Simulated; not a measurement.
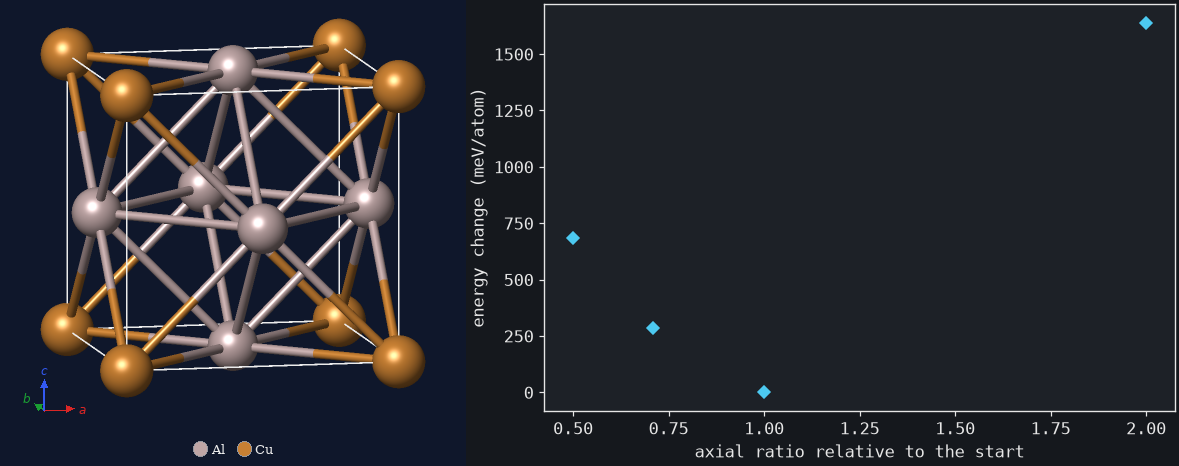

The figure shows the energy change against relative axial ratio for Al₃Cu, space group Pm-3m (No. 221). The cell is drawn beside the plot.

The given structure:
```xyz
4
Lattice="3.8891 0.0000 0.0000 0.0000 3.8891 0.0000 0.0000 0.0000 3.8891" Properties=species:S:1:pos:R:3 pbc="T T T"
Al    0.0000    1.9446    1.9446
Al    1.9446    0.0000    1.9446
Al    1.9446    1.9446    0.0000
Cu    0.0000    0.0000    0.0000
```

Calculation: deformation of a crystal at fixed volume, lengths along the axis scaled against those across it, fractional coordinates fixed, by plane-wave density functional theory with PAW datasets, free energies less that of the undisturbed cell, pressure positive in compression; scalar-relativistic. Level: r2SCAN, no spin polarisation.

- wave cutoff: 500 eV
- k mesh: 14×14×14
- occupations: Gaussian
- smearing width: 0.15 eV
- k shift: (0, 0, 0) (mesh steps)
- start: relaxed
- path: trigonal
- axis direction: (0.5774, 0.5774, 0.5774) (Cartesian unit vector)

From this curve and the settings, what does the calculation give for the pressure at the same points?

The pressure goes from 21.3 GPa at relative axial ratio 0.50 to 66.8 GPa at 2.00, not monotonically, with a low of 0.0 GPa at 1.00.

```
axial ratio relative to the start  pressure (GPa)
                             0.50            21.3
                             0.71            10.7
                             1.00             0.0
                             2.00            66.8
```

Time and hardware: 4 of the runs behind this (r2SCAN single point; inputs of 4 atoms) needed 26 to 98 s of wall time each, on one thread of Intel Xeon at 2.5 GHz (Skylake/Cascade Lake). Launch command: `dft run input.yaml --threads 1 --pin off --max-ram 2560MiB --backend cpu --events-out ev --progress --plain --runs-dir out`. The hosts were shared, and the program was a development build.
